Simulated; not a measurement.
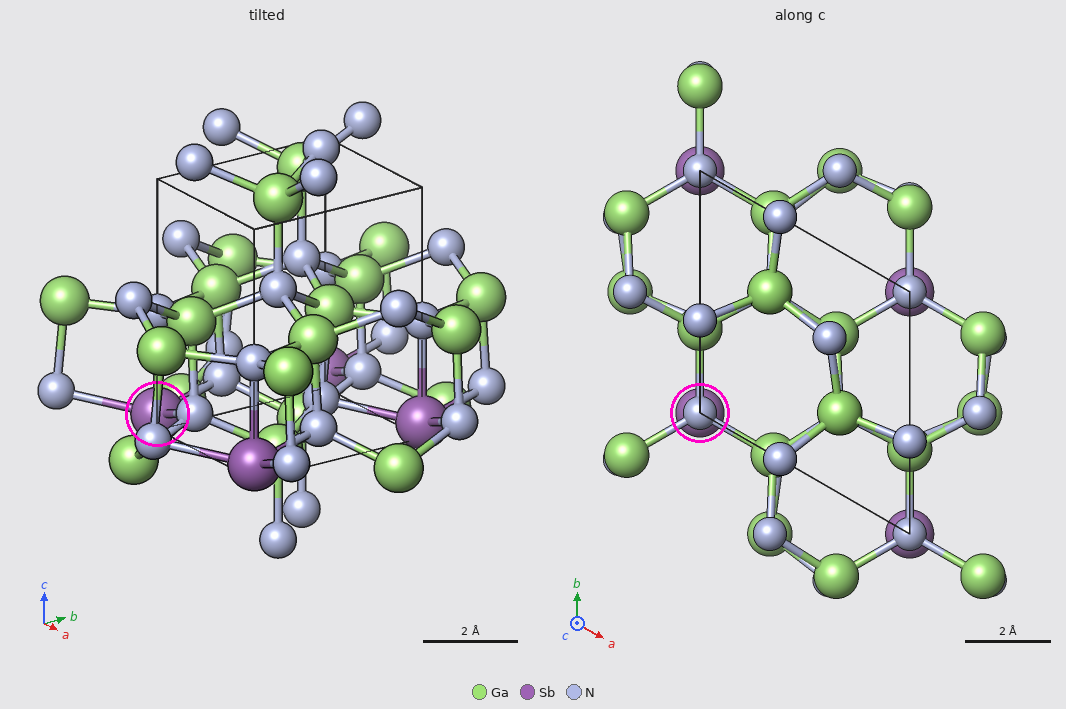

Drawn in the ball-and-stick manner and seen slightly off an axis and along the c axis. The lines enclose the conventional unit cell; boundary atoms appear with their images. Periodic images bonded to atoms of the box are shown as well.

Unit-cell dimensions: a = 5.72 Å, b = 5.72 Å, c = 5.46 Å, α = 90.00°, β = 90.00°, γ = 120.00°.

Bond cut-offs: Ga–N up to 2.49 Å, N–Sb up to 2.73 Å (cut-off distances).

The composition is Ga5SbN6.

**Which of the 230 space groups is it?**

P31m (No. 157).

**To which atoms is each Ga bonded?**

Four N in a distorted tetrahedral arrangement at about 1.9 to 2.0 Å.

**Does the bonding give isolated units, chains, sheets or a framework?**

The bonds build a three-dimensional framework.

The cell started as a structure listed in the Materials Project, with elements exchanged, so it need not be a known form of the compound. Earlier steps of the study, as a rule a relaxation of our own, may have changed the cell and positions, so they can lie some per cent off the listed ones. It was run through an electronic-structure code as a DFT input.

Timing: the run behind this (12 atoms in its input, 2 SCF iterations) needed 37 s of wall time on 2 threads of Intel Xeon 6975P-C (Granite Rapids), with a peak memory of 0.65 GiB. The host was shared with other jobs. The program was a development build.
